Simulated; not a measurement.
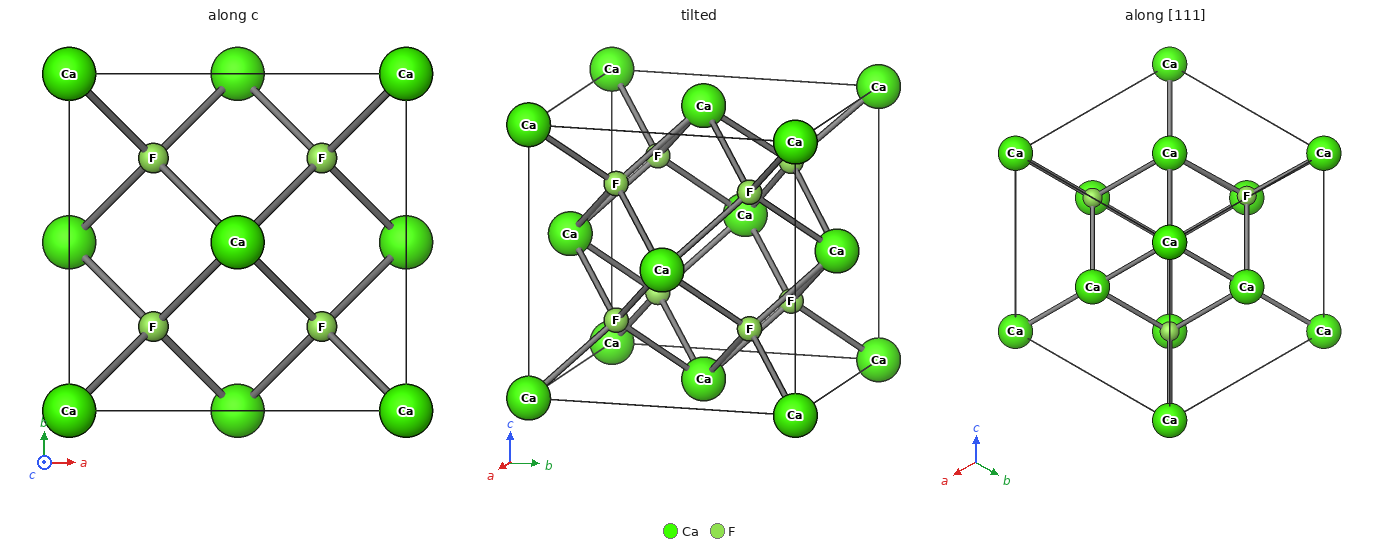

Structure drawing (ball-and-stick), viewed along the c axis, slightly off an axis and along [111]. Lines trace the edges of the unit cell. Cell: a = 5.463 Å, b = 5.463 Å, c = 5.463 Å, α = 90.00°, β = 90.00°, γ = 90.00°.

Its composition is CaF2. Strictly the space group is Cmm2 (No. 35, within 0.01 Å). It is a distorted form of a face-centred cubic structure, space group Fm-3m (No. 225) within 0.25 Å: fluorite (CaF₂ type). It has 12 atoms to the cell (4 Ca, 8 F). Around each Ca lie eight F in a cubic arrangement at about 2.3 to 2.4 Å. The coordination shell of F holds four Ca in a tetrahedral arrangement at about 2.3 to 2.4 Å. The bonds build a three-dimensional framework.

It goes back to a structure as deposited in the Crystallography Open Database. The cell was then strained or its atoms displaced on purpose. The program was used for an electronic-structure calculation on it.

The PBE single point behind this (12 atoms in its input) took 14 s (wall time) on 2 threads of Arm Neoverse V1, with a peak memory of 0.45 GiB. The host was shared with other jobs. The program was a development build.
